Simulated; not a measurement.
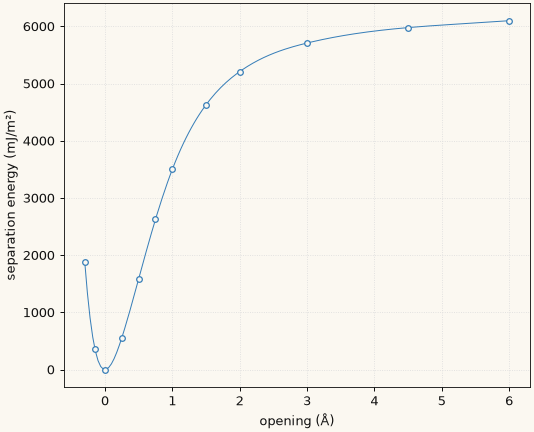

Plotted: separation energy against opening for Nb₂O₅, space group C2/m (No. 12).

Starting cell:
```
CELL_PARAMETERS angstrom
0.05359 0.00000 -3.98238
0.00000 3.82386 0.00000
12.89494 0.00000 0.01538
ATOMIC_POSITIONS crystal
Nb 0.06651 0.00000 0.78045
Nb 0.06651 0.50000 0.28045
Nb 0.93349 0.00000 0.07315
Nb 0.93349 0.50000 0.57315
O 0.51206 0.00000 0.77801
O 0.51206 0.50000 0.27801
O 0.48794 0.00000 0.07559
O 0.48794 0.50000 0.57559
O 0.00000 0.00000 0.92680
O 0.00000 0.50000 0.42680
O 0.99603 0.00000 0.61159
O 0.99603 0.50000 0.11159
O 0.00397 0.00000 0.24201
O 0.00397 0.50000 0.74201
```

Calculation: rigid opening of a crystal across a plane by lengthening cell vector c along the normal, one cut a cell, unrelaxed, by plane-wave density functional theory with PAW datasets, free energies less that of the undisturbed cell; scalar-relativistic. Level: r2SCAN, no spin polarisation.

```
          setting                          value
      wave cutoff                         500 eV
           k mesh                          6×6×2
      occupations                       Gaussian
   smearing width                        0.05 eV
          k shift         (0, 0, 0) (mesh steps)
            start                        relaxed
height of the cut  0 (fraction of cell vector c)
```

From this curve and the settings, what does the calculation give for the traction and gap on the k mesh at the same points?

The traction goes from −158 GPa at opening −0.30 Å to 1 GPa at 6.00 Å, not monotonically, with a high of 43 GPa at 0.50 Å. The gap on the k mesh is closed at 6 of the 12 points and is largest, 2.735 eV, at 0.00 Å.

```tsv
opening (Å)	traction (GPa)	gap on the k mesh (eV)
-0.30	-158	1.434
-0.15	-55	2.256
0.00	0	2.735
0.25	36	1.891
0.50	43	0.919
0.75	39	0.106
1.00	31	0.000
1.50	16	0.000
2.00	8	0.000
3.00	3	0.000
4.50	1	0.000
6.00	1	0.000
```

Caveats: atoms far too close at some points of the scan; gap closes along the scan on a mesh chosen for the insulator; no spin polarisation, a magnetic state may lie lower.

Time and hardware: 12 of the runs behind this (r2SCAN single point; inputs of 14 atoms) took 11 to 44 s of wall time each (median 26 s), on 2 threads of Intel Xeon 6975P-C (Granite Rapids). Launch command: `dft run input.yaml --threads 2 --pin off --max-ram 5120MiB --backend cpu --events-out ev --progress --plain --runs-dir out`. The hosts were shared, so the times are rough. The program was a development build.
